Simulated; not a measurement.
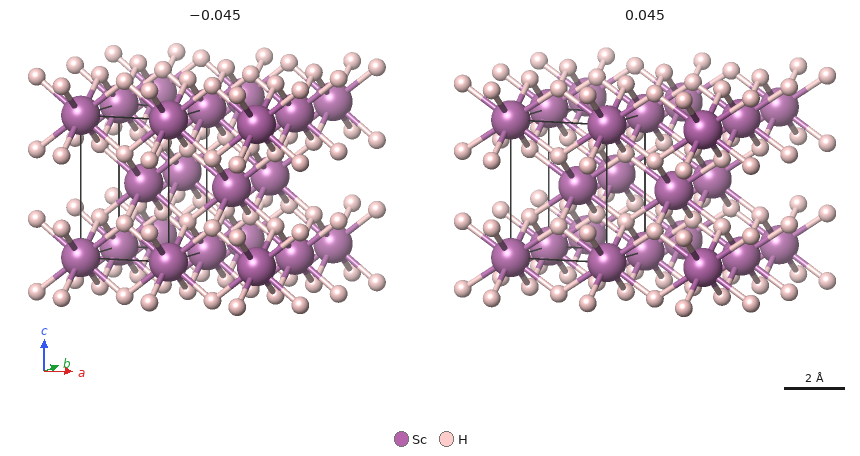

Solid ScH2 (set up in Fm-3m), under uniaxial strain along a (b, c and atoms relaxed), with energies (extrapolated to zero smearing) counted from the relaxed crystal, which is the row at zero; the cubic crystal is set up in a tetragonal cell with a = a(cubic)/√2 and c = a(cubic). The picture shows the first and the last member. A ball-and-stick model of the cell of the calculation, repeated 2 × 2 × 1 with one cell outlined, seen slightly off an axis.

Computed with an electronic-structure code: DFT r2SCAN, scalar-relativistic, plane waves, PAW. (plane-wave cutoff 500 eV; k-point mesh 10 × 10 × 8; occupations gaussian; smearing width 0.1 eV; no spin polarisation; force threshold 0.008 eV/Å)

```json
{"strain": "−0.045", "energy (meV/atom)": "10.69", "a (Å)": "3.217", "b (Å)": "3.373", "c (Å)": "4.848"}
{"strain": "−0.03", "energy (meV/atom)": "?", "a (Å)": "?", "b (Å)": "?", "c (Å)": "?"}
{"strain": "−0.015", "energy (meV/atom)": "1.08", "a (Å)": "3.318", "b (Å)": "3.369", "c (Å)": "4.792"}
{"strain": "0.0", "energy (meV/atom)": "0.00", "a (Å)": "3.368", "b (Å)": "3.368", "c (Å)": "4.763"}
{"strain": "0.015", "energy (meV/atom)": "1.11", "a (Å)": "3.419", "b (Å)": "3.366", "c (Å)": "4.738"}
{"strain": "0.03", "energy (meV/atom)": "4.31", "a (Å)": "3.469", "b (Å)": "3.363", "c (Å)": "4.714"}
{"strain": "0.045", "energy (meV/atom)": "9.51", "a (Å)": "3.520", "b (Å)": "3.360", "c (Å)": "4.694"}
```

Q: Fill in the missing row.

A: A parabola through three neighbouring rows (−0.045, −0.015, 0.0) gives, with Lagrange weights, (0.3333)(10.69) + (1.0000)(1.08) + (−0.3333)(0.00) = 4.64 meV/atom. The calculation gives 4.58 meV/atom (a = 3.267 Å, b = 3.371 Å, c = 4.820 Å). The estimate is 0.06 meV/atom too high. From the first member to the last: Sc–Sc 3.217 → 3.520 Å, H–Sc 2.031 → 2.102 Å, Sc–Sc 3.363 → 3.380 Å.

The whole series:

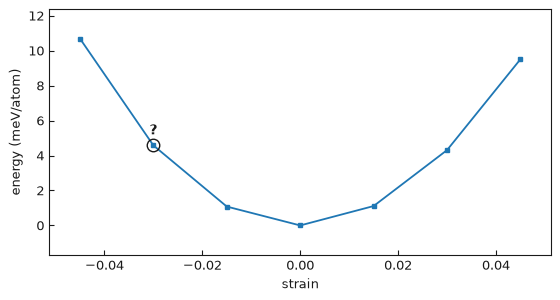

Wall times with 6 atoms in the input, where recorded: r2SCAN single point, 11 s; r2SCAN cell relaxation (6 runs), 67 s to 1.9 min each. They ran on one thread (processor not recorded). Launch command of the longest: `dft run input.yaml --threads 1 --pin off --max-ram 1331MiB --backend cpu --events-out ev --progress --plain --runs-dir out`. This isn't a like-for-like benchmark. The program was a development build.
